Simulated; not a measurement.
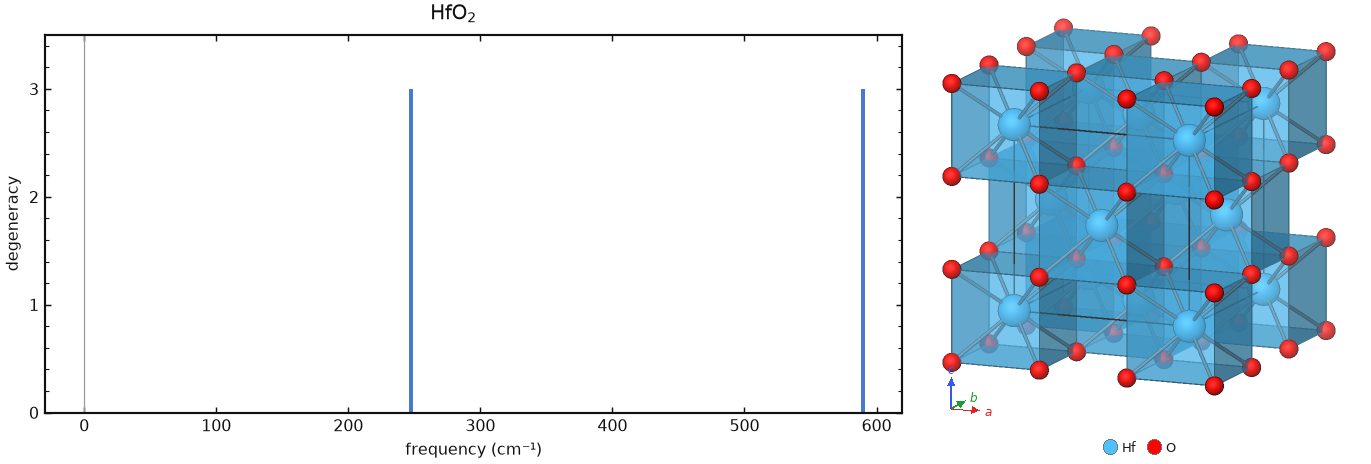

Plotted: zone-centre optical phonon frequencies (the three acoustic modes are left out) for HfO₂, space group Fm-3m (No. 225). The conventional cell is drawn beside the plot.

Starting cell:
```
Hf O
1.0
     0.00000    2.51259    2.51259
     2.51259    0.00000    2.51259
     2.51259    2.51259    0.00000
Hf O
1 2
Direct
  0.00000 0.00000 0.00000
  0.25000 0.25000 0.25000
  0.75000 0.75000 0.75000
```

Computed with an electronic-structure code: harmonic phonon frequencies at the zone centre with atoms at rest in the given cell, without the long-range term of polar modes, the three translations left out, imaginary frequencies are negative; plane waves with PAW datasets, Γ-centred k mesh. Level: PBEsol, no spin polarisation.

wave cutoff 420 eV; k mesh 8×8×8; occupations fixed; pressure 3 GPa; phonon method linear response.

This calculation gives: highest mode 589.7 cm⁻¹ and lowest optical mode 247.3 cm⁻¹.

Now the cell is expanded by 3.1 % in volume, to 10.91 Å³/atom. How do these quantities change?

The highest mode falls from 589.7 to 562.8 cm⁻¹ (−4.6 %) and the lowest optical mode falls from 247.3 to 215.3 cm⁻¹ (−13 %). The shift of the highest mode amounts to a Grüneisen parameter of 1.51.

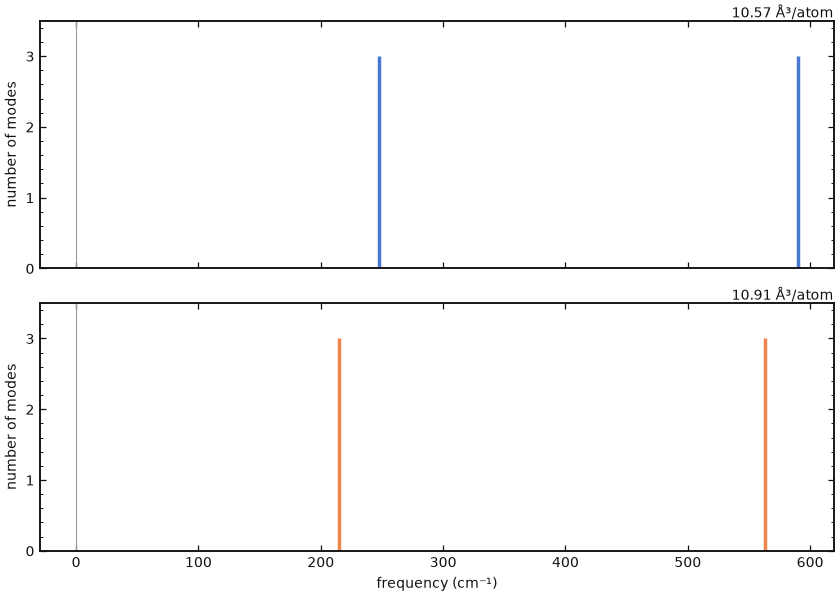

The two results together.

Cost: of two timed runs behind this (PBEsol phonon), the shorter took 39 s of wall time and the longer 40 s, on one thread of Arm Neoverse V1. Launch command: `dft run input.yaml --threads 1 --pin off --max-ram 3072MiB --backend cpu --events-out ev --progress --plain --runs-dir out`. The hosts were shared, so the times are rough. The program was a development build.
